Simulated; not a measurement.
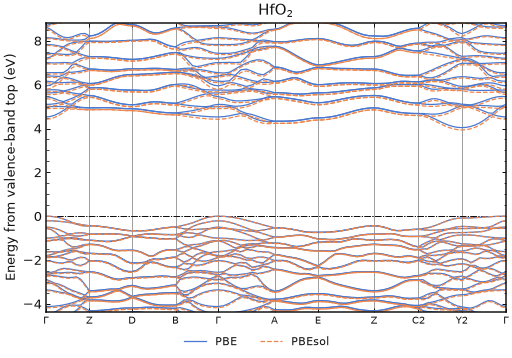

Band structures of HfO₂, space group P2_1/c (No. 14), 12 atoms in the cell, by two methods on the same cell. Each is counted from its own valence-band top.

### How do the methods compare?

PBE gives a gap of 4.04 eV along the path and PBEsol gives a gap of 3.93 eV along the path. Over the top 3 filled bands the two differ by 0.01 eV on average.

Settings. PBE: DFT PBE, scalar-relativistic, plane waves, PAW, no spin polarisation, 6×6×6 k mesh, 420 eV cutoff. PBEsol: DFT PBEsol, scalar-relativistic, plane waves, PAW, no spin polarisation, 6×6×6 k mesh, 420 eV cutoff, Gaussian smearing of 0.02 eV.

Spin-orbit coupling is left out, which matters for Hf.

Timing: of two timed runs behind this, the shorter took 2.2 min of wall time and the longer 2.6 min, on 2 to 4 threads of Arm Neoverse V2 or Intel Xeon at 2.5 GHz (Skylake/Cascade Lake). Shared hosts; development build.
